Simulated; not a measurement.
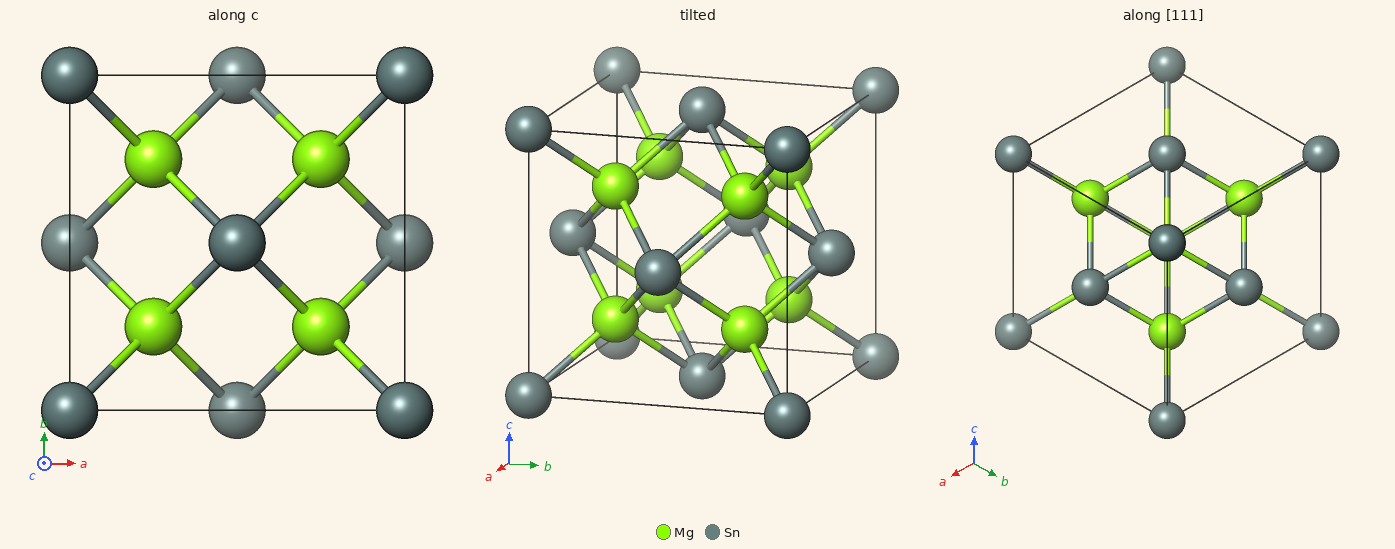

Drawn in the ball-and-stick manner and seen along the c axis, slightly off an axis and along [111]. The parallelepiped is the conventional unit cell.

### Give the chemical formula.

Mg2Sn. The cell holds 8 Mg, 4 Sn, counting shared atoms by their share.

### What lattice type does the structure have?

Face-centred cubic.

### Which textbook structure type do you recognise?

Antifluorite.

### To which atoms is each Mg bonded?

Four Sn in a tetrahedral arrangement.

### Does the bonding give isolated units, chains, sheets or a framework?

The bonds build a three-dimensional framework.

Source of the structure: a structure as deposited in the Crystallography Open Database. The cell was then set to another volume. A calculation with the program used it as input.

Time and hardware: the PBEsol single point behind this (3 atoms in its input) took 0.5 s (wall time) on 4 threads of AMD EPYC 9R45 (Zen 5), with a peak memory of 0.43 GiB. The host was shared, and the program was a development build.
